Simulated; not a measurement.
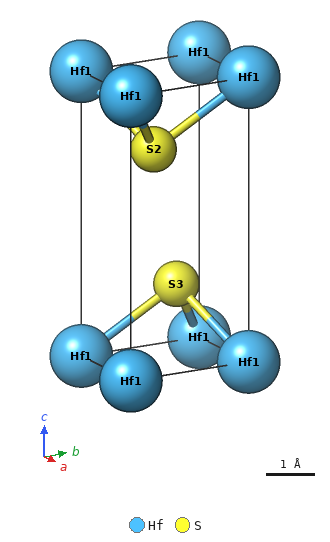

*The input geometry (ball-and-stick view of the cell of the calculation, seen slightly off an axis; atoms are numbered from 1 in the order of the input).*

# Phonon calculation, with input and output: HfS2

HfS2 (P-3m1, 3 atoms in the cell), computed with DFT PBE, scalar-relativistic, plane waves, PAW, no spin polarisation.

The structure derives from a Materials Project entry. It belongs to a series of runs on one base structure; here: zone-centre phonons at 1 GPa. Figures and captions count atoms from 1; the log counts them from 0 in places.

## What the program printed
```
Engine: dft, x86_64-unknown-linux-gnu
Pseudopotentials: kind: paw
Pseudopotential: Hf, paw, valence charge 26, recommended cutoff 420 eV (normal), Hf.paw
Pseudopotential: S, paw, valence charge 6, recommended cutoff 420 eV (normal), S.paw
Functional definition: PBE
  parameter kappa = 0.804
  parameter beta = 0.06672455060314922
  exchange = pbe_x(kappa = kappa, mu = beta*pi^2/3)
  correlation = pbe_c(beta = beta)
Crystal: 3 atoms, lattice volume = 69.601 Å³
Basis set: ecut = 420 eV, 1317 PW (Γ), exchange–correlation on 50×50×90 points (8 copies of the dense FFT grid, shifted against one another)
Bands: 23, of which v1, the nominal top of the filled ones, is band 19 counted from 1 (18 counted from 0)
Symmetry: 12 space group operations
k-points: 242 of 864 (irreducible under 2 space group operations, time reversal used)
Non-local potential: Hf, projectors of the file, l = 0: 3, l = 1: 2, l = 2: 2, l = 3: 3
Non-local potential: S, projectors of the file, l = 0: 2, l = 1: 2, l = 2: 2
PAW form: soft (Blöchl's): semilocal exchange-correlation on the pseudo side does not see the compensation charge
PAW one-centre angular grid: Hf, 590 points (default); XC on 64 Gauss nodes
PAW one-centre angular grid: S, 110 points (default); XC on 64 Gauss nodes
Initial density: superposition of atomic densities (neutral atoms: chi_scale 0, normalization atom), corrected by the library's trained network
Initial wavefunctions: pseudopotential atomic-orbital guess
Functional: x = pbe(κ = 0.804, μ = 0.2195149727645171), c = pbe(β = 0.06672455060314922)
SCF iter   1: F=—  HF=-17530.193802 eV  |F-HF|=—  |Δ(HF+E_count)|=         —  Δρ=1.34e-3  dr2=6.11e-4  ethr=1.77e-3  ⟨swp⟩=5.0  Hψ=21080  notcnv=0  defer=465
preconditioner: auto → Resta (q_TF=auto, 2.467 Å⁻¹)  ε∞=5.3  [insulator: Δε(μ)=1.133 eV  Ē_g=11.715 eV  n_scr=22 (ndim 8)  ℏωp=24.4 eV  f_vac=0.107  ε∞_Penn≈5.3]
SCF iter   2: F=—  HF=-17530.193351 eV  |F-HF|=—  |Δ(HF+E_count)|=   4.51e-4  Δρ=7.96e-4  dr2=2.38e-4  ethr=1.61e-6  ⟨swp⟩=2.8  Hψ=12835  notcnv=0  defer=480
SCF iter   3: F=—  HF=-17530.193700 eV  |F-HF|=—  |Δ(HF+E_count)|=   3.49e-4  Δρ=1.47e-4  dr2=3.46e-5  ethr=6.26e-7  ⟨swp⟩=2.0  Hψ=9570  notcnv=0  defer=479
SCF iter   4: F=—  HF=-17530.193684 eV  |F-HF|=—  |Δ(HF+E_count)|=   1.60e-5  Δρ=9.76e-5  dr2=1.74e-5  ethr=9.10e-8  ⟨swp⟩=2.0  Hψ=8763  notcnv=0  defer=1
SCF iter   5: F=—  HF=-17530.193688 eV  |F-HF|=—  |Δ(HF+E_count)|=   3.72e-6  Δρ=8.03e-5  dr2=8.81e-6  ethr=4.59e-8  ⟨swp⟩=2.0  Hψ=9024  notcnv=0
SCF iter   6: F=—  HF=-17530.193689 eV  |F-HF|=—  |Δ(HF+E_count)|=   1.28e-6  Δρ=2.00e-5  dr2=4.15e-7  ethr=2.32e-8  ⟨swp⟩=2.0  Hψ=9082  notcnv=0
SCF iter   7: F=—  HF=-17530.193687 eV  |F-HF|=—  |Δ(HF+E_count)|=   1.74e-6  Δρ=6.86e-6  dr2=6.71e-8  ethr=1.09e-9  ⟨swp⟩=2.5  Hψ=9620  notcnv=0
SCF iter   8: F=—  HF=-17530.193687 eV  |F-HF|=—  |Δ(HF+E_count)|=   3.79e-8  Δρ=1.43e-6  dr2=2.04e-9  ethr=1.77e-10  ⟨swp⟩=2.2  Hψ=7718  notcnv=0
SCF iter   9: F=-17530.193687 eV  HF=-17530.193687 eV  |F-HF|=7.64e-11  |Δ(HF+E_count)|=   4.26e-9  Δρ=2.89e-7  dr2=8.35e-11  ethr=1.00e-12  ⟨swp⟩=6.4  Hψ=36609  notcnv=0
SCF 1 converged in 9 iterations: F = -17530.193687 eV  dr2 = 8.35e-11
  greatest PAW one-centre occupation: 0.999 electrons in one spin orbital (limit 2), on the Hf atom at site 0 (counted from 0), in its partial waves of l = 0
DFPT response loops at Γ: preconditioner auto → Resta (q_TF=auto, 2.467 Å⁻¹)  ε∞=7.3 (no band partly filled); β = 1.00, the filter's whole step (`scf.mixing.beta` (0.50) is not read by the response loops at its default; to damp them type it under 1.00, their step now; it binds the ground state too); Broyden in place of MSR1
── the response to a field inside a basis, on 12×12×6 k-points: an SCF that follows is theirs, and a resumed run solves both again ──
Bands: 20, of which v1, the nominal top of the filled ones, is band 19 counted from 1 (18 counted from 0)
k-points: 234 of 864 (irreducible under 4 space group operations)
Initial density: handed on by an earlier stage of this run
Initial wavefunctions: pseudopotential atomic-orbital guess (no wavefunctions were taken with the density)
Eigensolver: Dense (234 Hₖ)
SCF iter   1: F=—  HF=-17530.189410 eV  |F-HF|=—  |Δ(HF+E_count)|=         —  Δρ=1.26e-4  dr2=1.77e-6  ethr=1.00e-1
preconditioner: auto → Resta (q_TF=auto, 2.467 Å⁻¹)  ε∞=6.9  [insulator: Δε(μ)=1.209 eV  Ē_g=10.038 eV  n_scr=22 (ndim 8)  ℏωp=24.4 eV  f_vac=0.105  ε∞_Penn≈6.9]
SCF iter   2: F=—  HF=-17530.189410 eV  |F-HF|=—  |Δ(HF+E_count)|=   3.80e-7  Δρ=7.50e-5  dr2=1.37e-6  ethr=4.65e-9
SCF iter   3: F=—  HF=-17530.189411 eV  |F-HF|=—  |Δ(HF+E_count)|=   5.25e-7  Δρ=4.15e-5  dr2=2.46e-7  ethr=3.60e-9
SCF iter   4: F=-17530.189411 eV  HF=-17530.189411 eV  |F-HF|=5.49e-8  |Δ(HF+E_count)|=   3.49e-7  Δρ=1.69e-5  dr2=5.40e-8  ethr=6.47e-10
SCF 1 converged in 4 iterations: F = -17530.189411 eV  dr2 = 5.40e-8
DFPT response loops at Γ: preconditioner auto → Resta (q_TF=auto, 2.467 Å⁻¹)  ε∞=7.0 (no band partly filled); β = 1.00, the filter's whole step (`scf.mixing.beta` (0.50) is not read by the response loops at its default; to damp them type it under 1.00, their step now; it binds the ground state too); Broyden in place of MSR1
SCF converged after 9 iterations
Free energy (F): -17530.193687 eV
Harris-Foulkes:  -17530.193687 eV  (|F-HF|=7.64e-11)
Internal energy: -17530.193687 eV  (E = F + TS)
E sigma→0 (E₀):  -17530.193687 eV
Fermi energy:    8.387359 eV
--- Per-component energies (eV) ---
  E_band       = -230.878759
  E_kinetic    = 633.857527
  E_local      = -8473.477223  (includes V_loc(G=0)·N_el)
  E_nonlocal   = -1186.911075
  E_hartree    = 3910.426588
  E_xc         = -493.919130
  E_vxc        = -440.541109  (∫ρ·V_xc dr)
  E_paw        = -8127.323984  (= ΣΔE_a)
  E_vpaw       = 1415.339619  (= ΣTr[D̂ρ^β])
  E_aug_tail   = 0.000002  (compensation charges beyond the density's cutoff)
  E_ewald      = -3792.846392
  E_smearing   = -0.000000  (= −TS)
  E_closure    = 0.000000  (closes the sum)
  Σ components = -17530.193687   (vs F -17530.193687, Δ=0.00e0)
--- Band table (eV; the first three rows and the last of 242) ---
  k-point 0: bands = ["-53.5643", "-22.2440", "-22.1343", "-22.1343", "-4.5733", "-3.6831", "-3.5245", "-3.5041", "-3.5041", "-3.4964", "-3.4964", "-3.4844", "-2.7876", "3.8369", "5.7260", "5.7260", "8.3173", "8.3874", "8.3874", "10.4375", "10.4375", "11.0306", "13.8539"]
  k-point 1: bands = ["-53.5643", "-22.2440", "-22.1343", "-22.1343", "-4.5378", "-3.6926", "-3.5245", "-3.5041", "-3.5041", "-3.4964", "-3.4964", "-3.4844", "-2.8437", "4.0119", "5.7325", "5.7325", "7.9366", "8.3646", "8.3646", "10.4303", "10.4303", "11.1424", "13.9607"]
  k-point 2: bands = ["-53.5643", "-22.2441", "-22.1343", "-22.1343", "-4.4573", "-3.7191", "-3.5245", "-3.5041", "-3.5041", "-3.4964", "-3.4964", "-3.4844", "-2.9559", "4.4392", "5.7457", "5.7457", "7.1946", "8.3197", "8.3197", "10.4159", "10.4159", "11.2719", "14.1137"]
  k-point 241: bands = ["-53.5579", "-22.2889", "-22.2162", "-22.2053", "-3.6285", "-3.5865", "-3.5139", "-3.5085", "-3.5044", "-3.5015", "-3.4887", "-3.0752", "-2.9809", "4.3433", "4.7628", "5.7384", "6.1802", "6.5072", "7.1324", "11.0019", "11.2461", "12.5097", "13.8138"]
--- Phonons (Γ-DFPT): 4 representative perturbations + reference, on 242 of 864 k-points (Σ response iterations 12) ---
  k mesh reduced under 2 symmetry operations, with k and −k counted as one. Each operation leaves every solved perturbation unchanged. A smaller set is not considered because the run solves the response to a homogeneous field
  ASR residual: 5.088e-5 → 0.000e0 eV/Å²; symmetrization residual: 2.138e-5 eV/Å²
  ASR residual per site (eV/Å²): 5.09e-5 3.12e-5 3.12e-5
  Γ frequencies (cm⁻¹): 0.00 0.00 0.00 145.52 145.52 252.60 252.60 300.99 320.43
  ε∞ (high-frequency dielectric tensor):
        9.844813    -0.000000     0.000000
       -0.000000     9.844813    -0.000000
        0.000000    -0.000000     4.626916
  ε⁰ (static dielectric tensor: ions relaxed, cell fixed):
       41.654473     0.000000     0.000000
        0.000000    41.654473     0.000000
        0.000000     0.000000     5.121273
  ε⁰ − ε∞ (ionic part):
       31.809660     0.000000     0.000000
        0.000000    31.809660     0.000000
        0.000000     0.000000     0.494357
  softest optical mode at Γ: 145.52 cm⁻¹; the repairs (sum rule, projections) moved no ω² at Γ by more than (1.38 cm⁻¹)²
  Born effective charges Z* (e; rows j = field, columns β = displacement):
    site 0:
         6.70439   -0.00000    0.00000
        -0.00000    6.70439   -0.00000
         0.00000   -0.00000    1.72871
    site 1:
        -3.35220    0.00000   -0.00000
         0.00000   -3.35220    0.00000
        -0.00000    0.00000   -0.86435
    site 2:
        -3.35220    0.00000   -0.00000
         0.00000   -3.35220    0.00000
        -0.00000    0.00000   -0.86435
  Z* charge neutrality: 3.672e-3 e pre-enforcement
  solved inside a basis spanned on kpoints, on 12×12×6 k-points, its susceptibility summed on 16×16×8: ε∞ is read to err by 4.5e-2, Z* by 5.1e-2 e (field_mesh: kpoints solves on kpoints); Z* is corrected for what the basis lacks
  optical modes at Γ without the LO–TO term, one row a degenerate level:
      ω (cm⁻¹)  modes    IR ((D/Å)²/amu)
        145.52      2            43.9658
        252.60      2             0.0000
        300.99      1             1.4615
        320.43      1             0.0000
  optical modes at Γ + LO–TO along q̂ = [1.0000, 0.0000, 0.0000]:
      ω (cm⁻¹)  modes    IR ((D/Å)²/amu)
        145.52      1            21.9829
        252.60      2             0.0000
        299.34      1            21.9829
        300.99      1             1.4615
        320.43      1             0.0000
  optical modes at Γ + LO–TO along q̂ = [0.0000, 1.0000, 0.0000]:
      ω (cm⁻¹)  modes    IR ((D/Å)²/amu)
        145.52      1            21.9829
        252.60      2             0.0000
        299.34      1            21.9829
        300.99      1             1.4615
        320.43      1             0.0000
  optical modes at Γ + LO–TO along q̂ = [0.0000, 0.0000, 1.0000]:
      ω (cm⁻¹)  modes    IR ((D/Å)²/amu)
        145.52      2            43.9658
        252.60      2             0.0000
        316.67      1             1.4615
        320.43      1             0.0000
```

## File optical_modes.tsv
```
# format = dft-optical-modes/1
# cell_volume_ang3 = 6.96005284157805e1
# eps_inf = 9.844813188888416e0 -3.700743415417188e-17 2.7755575615628914e-17 -3.700743415417188e-17 9.844813188888416e0 -7.342053352368699e-17 1.850371707708594e-17 -4.163336342344337e-17 4.62691631366596e0
# One row of degenerate optical modes each, rigid motions of the cell and of its bodies left out; wavenumber_inv_cm is that of the modes' mean omega^2, negative where that is. nan stands for what is not given.
# A row whose q is 0 0 0 is without the LO-TO term; the others hold that term of the approach to the zone centre along q, a Cartesian unit vector.
# oscillator_strength: the sum of Re conj(p) p^T over the row's modes, p that of Z* e/sqrt(mass) over the atoms, about the cell's centre of mass, e the mode's unit eigenvector; ir_intensity: its trace, 23.0708 in its unit to 1 in that of the other. The rows at q 0 0 0 hold the undamped dielectric function at nu cm^-1, of a cell of V A^3: eps_inf + (4.92064e7/V) sum oscillator_strength/(nu_row |nu_row| - nu^2). That is of the vibrations: a cell of net charge Q e and mass M amu holds -(4.92064e7/V) Q^2/(M nu^2) besides, of its free fall, and where the turns of a body are left out the sum lacks their strength.
# q_x	q_y	q_z	wavenumber_inv_cm	degeneracy	ir_intensity[(D/angstrom)^2/amu]	oscillator_strength_xx[e^2/amu]	oscillator_strength_xy[e^2/amu]	oscillator_strength_xz[e^2/amu]	oscillator_strength_yy[e^2/amu]	oscillator_strength_yz[e^2/amu]	oscillator_strength_zz[e^2/amu]
0e0	0e0	0e0	1.4552460914841228e2	2	4.3965783606233195e1	9.52845811046593e-1	8.783971641280607e-17	5.484607469494476e-19	9.52845811046593e-1	4.111933503459761e-17	1.7747892715411622e-33
0e0	0e0	0e0	2.525955979193497e2	2	2.85537217204769e-30	5.374123417795598e-32	1.9913305933225434e-32	1.482926112039777e-32	4.491192887057957e-32	3.358350239793178e-32	2.511260159617444e-32
0e0	0e0	0e0	3.009938906788324e2	1	1.4615331324045848e0	8.090077702014748e-34	-6.508314777336758e-33	7.158954172367283e-18	5.235816366800921e-32	-5.75924347657269e-17	6.334997849191423e-2
0e0	0e0	0e0	3.204289415880339e2	1	1.4782147208591637e-29	1.774648624236393e-33	-1.2552350678835236e-32	3.124676681800271e-32	8.878462215710561e-32	-2.2101297649732196e-31	5.501711286642729e-31
1e0	0e0	0e0	1.4552460914841222e2	1	2.1982891803116587e1	9.997470153442482e-34	3.086429580724466e-17	-3.1643579164059545e-33	9.528458110465926e-1	-9.769039294237855e-17	1.0015694840232305e-32
1e0	0e0	0e0	2.5259559791934967e2	2	1.5180757659026536e-30	2.051666008577355e-32	5.404549581234606e-33	-8.546018798834404e-34	4.4920282026531185e-32	-4.0038427222272224e-33	3.638700532092315e-34
1e0	0e0	0e0	2.993391524766151e2	1	2.1982891803116598e1	9.52845811046593e-1	-4.5758473216997e-18	3.100151491675399e-18	2.1974571823438966e-35	-1.48878441145317e-35	1.0086562967392042e-35
1e0	0e0	0e0	3.009938906788324e2	1	1.4615331324045828e0	1.9810323748190557e-34	-1.046127608190506e-32	-3.542574746375478e-18	5.524306349200113e-31	1.8707343167980105e-16	6.334997849191415e-2
1e0	0e0	0e0	3.2042894158803387e2	1	5.134644556677933e-30	2.6246920901742396e-35	1.6987214630373384e-33	1.7190653627937536e-33	1.0994259554430832e-31	1.1125926881381203e-31	1.125917105713166e-31
0e0	1e0	0e0	1.4552460914841222e2	1	2.1982891803116598e1	9.52845811046593e-1	2.240622288915974e-16	5.484854555439569e-19	5.268835926426262e-32	1.2897666365223989e-34	3.1572400429910833e-37
0e0	1e0	0e0	2.525955979193496e2	2	1.7059757395632715e-29	3.2876597937042563e-31	-3.2747885904116455e-31	8.012559518731181e-32	3.3420791320103134e-31	-5.845201285458368e-32	7.647924751064958e-32
0e0	1e0	0e0	2.9933915247661497e2	1	2.1982891803116573e1	8.550916181298747e-32	-2.8544184458416447e-16	-2.4007716404420415e-30	9.528458110465919e-1	8.014120018763226e-15	6.740452540227517e-29
0e0	1e0	0e0	3.0099389067883226e2	1	1.4615331324045828e0	4.763219741004739e-34	-6.9733557486820335e-31	5.4931763866174104e-18	1.0208995814125382e-27	-8.04201259168925e-15	6.334997849191415e-2
0e0	1e0	0e0	3.2042894158803375e2	1	1.4978940008769006e-28	1.2001576189279698e-33	-8.462554808661492e-32	-2.508433589723798e-32	5.9671190483770846e-30	1.7687474046856145e-30	5.24284391884718e-31
0e0	0e0	1e0	1.4552460914841222e2	2	4.3965783606233195e1	9.52845811046593e-1	1.2897467739754164e-16	4.879373500770973e-19	9.528458110465928e-1	-5.145372987813045e-19	5.277154851372208e-37
0e0	0e0	1e0	2.5259559791934961e2	2	1.1033613164789034e-29	6.343635560408751e-32	-8.653158737515115e-32	1.3969286694338397e-32	4.042073598350027e-31	-6.54780602387737e-32	1.0606925056136033e-32
0e0	0e0	1e0	3.1666555147584e2	1	1.4615331324045842e0	6.4401047376084015e-34	-5.025010141994985e-33	6.3873350985615824e-18	3.9208565630455227e-32	-4.983835660801974e-17	6.33499784919142e-2
0e0	0e0	1e0	3.2042894158803387e2	1	1.5588068048354687e-28	2.133224356731417e-35	-6.0241096663115785e-34	-1.1990442459498211e-32	1.7011758354078116e-32	3.386035795798401e-31	6.739596326137341e-30
```

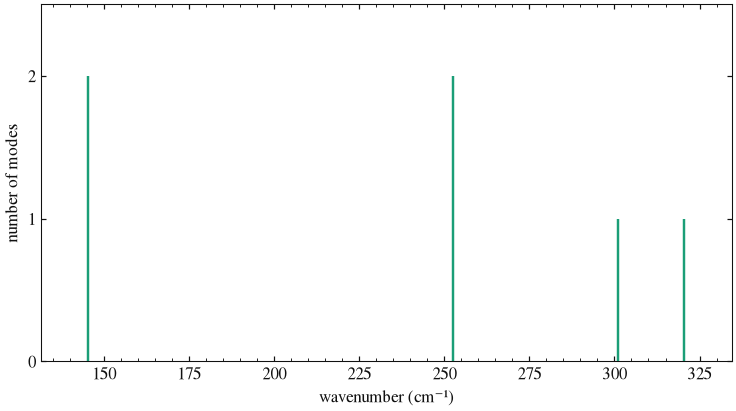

*Optical phonons at the zone centre (no LO–TO term); neighbouring modes closer than 3 cm⁻¹ are counted in one stick.*

6 modes from 146 to 320 cm⁻¹, none imaginary.

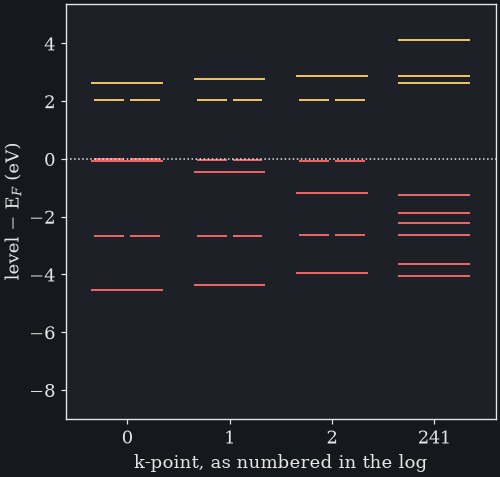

*Kohn–Sham levels near the Fermi level (dotted) at the few k-points that the log prints; levels within 0.02 eV of each other stand side by side.*

Among these points the highest filled and lowest empty levels are 2.03 eV apart; the gap on the full mesh, 1.14 eV, has an edge at a point that isn't printed.

This output came from the following input.

## Input file
```yaml
crystal:
  lattice:
    - [3.632761135, 0.0, 0.0]
    - [-1.8163805675, 3.1460634288, 0.0]
    - [0.0, 0.0, 6.0898727765]
  atoms:
    - { symbol: Hf, position: [0.0, 0.0, 0.0] }
    - { symbol: S, position: [0.6666666667, 0.3333333333, 0.7617535247] }
    - { symbol: S, position: [0.3333333333, 0.6666666667, 0.2382464753] }
basis:
  ecutwfc: 420
kpoints:
  mp_grid: { grid: [12, 12, 6] }
hamiltonian:
  xc: pbe
scf:
  occupations: { method: fixed }
output:
  eigenvalues: true
phonons:
  method: dfpt
  dielectric: true
  rigid_motions: translations
  eigenvectors: true
```

Launch command:
```bash
dft run input.yaml --threads 1 --pin off --max-ram 3072MiB --backend cpu --events-out ev --progress --plain --runs-dir out
```

## Key numbers

| quantity | value |
| --- | --- |
| outcome | converged |
| space group (tolerance 0.01 Å) | P-3m1 (164) |
| electrons treated | 38 |
| free energy | −17530.1937 eV |
| Fermi energy | 8.387 eV |
| gap on the k-point mesh | 1.14 eV |
| ε∞ (xx, yy, zz) | 9.84, 9.84, 4.63 |
| Born charges (mean of the diagonal) | Hf1 (5.05 e); S2, S3 (−2.52 e) |
| hardware | 1 thread of Intel Xeon @ 2.80GHz (Skylake/Cascade Lake), 24 GiB of memory available, shared host |
| wall time | 5.5 min |
| peak memory | 1.7 GiB |

## Notes

Spin–orbit coupling is left out, which matters for Hf.
